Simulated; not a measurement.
Input structure:

```yaml
crystal:
  lattice:
    - [2.45617, 0.00000, 0.04605]
    - [-1.22809, 2.12711, -0.02303]
    - [0.15982, 0.00000, 8.52380]
  atoms:
    - { symbol: C, position: [0.33333, 0.66667, 0.50000] }
    - { symbol: C, position: [0.66667, 0.33333, 0.50000] }
```

Give a crystallographic description of this input.

Answer. The element is carbon. The cell holds two atoms. C is coordinated by three C in a trigonal planar arrangement at 1.42 Å. The contacts within bonding distance build C layers parallel to (001).

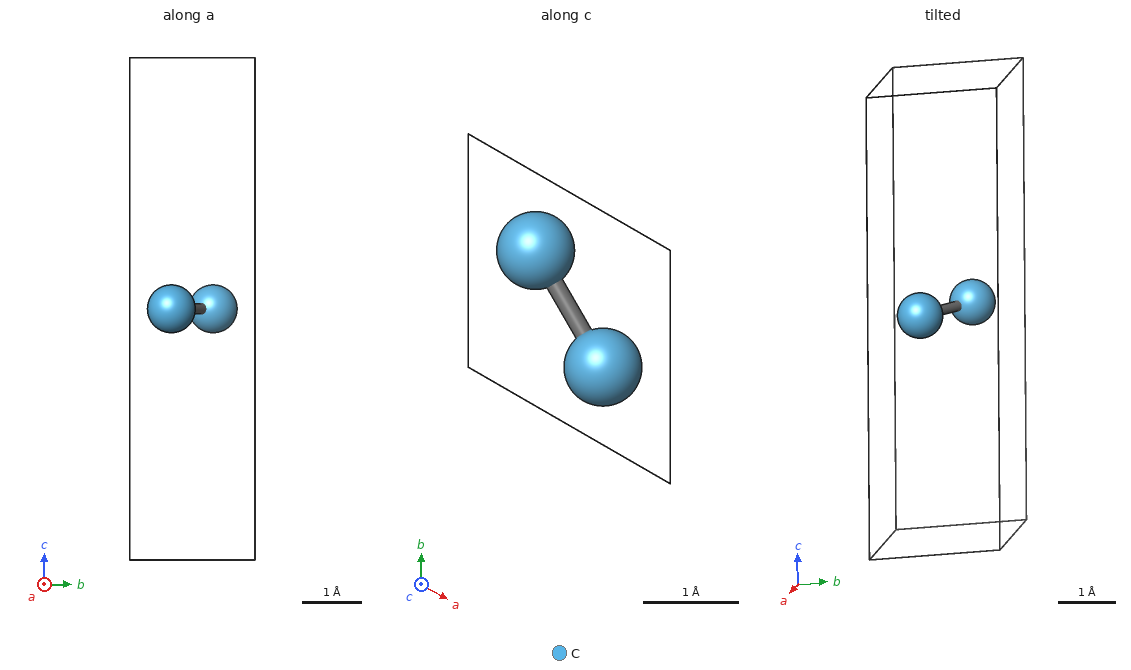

View along the a axis, along the c axis and slightly off an axis, drawn as a ball-and-stick model. The parallelepiped is the simulation cell.

The initial geometry was a structure listed in the Materials Project. The cell was then strained or its atoms displaced on purpose. It was the input of a calculation with the program.

Run time: the PBE+D3(BJ) single point behind this (2 atoms in its input) took 50 s (wall time) on one thread of Intel Xeon at 2.5 GHz (Skylake/Cascade Lake), with a peak memory of 0.96 GiB. The host was shared with other jobs. The program was a development build.
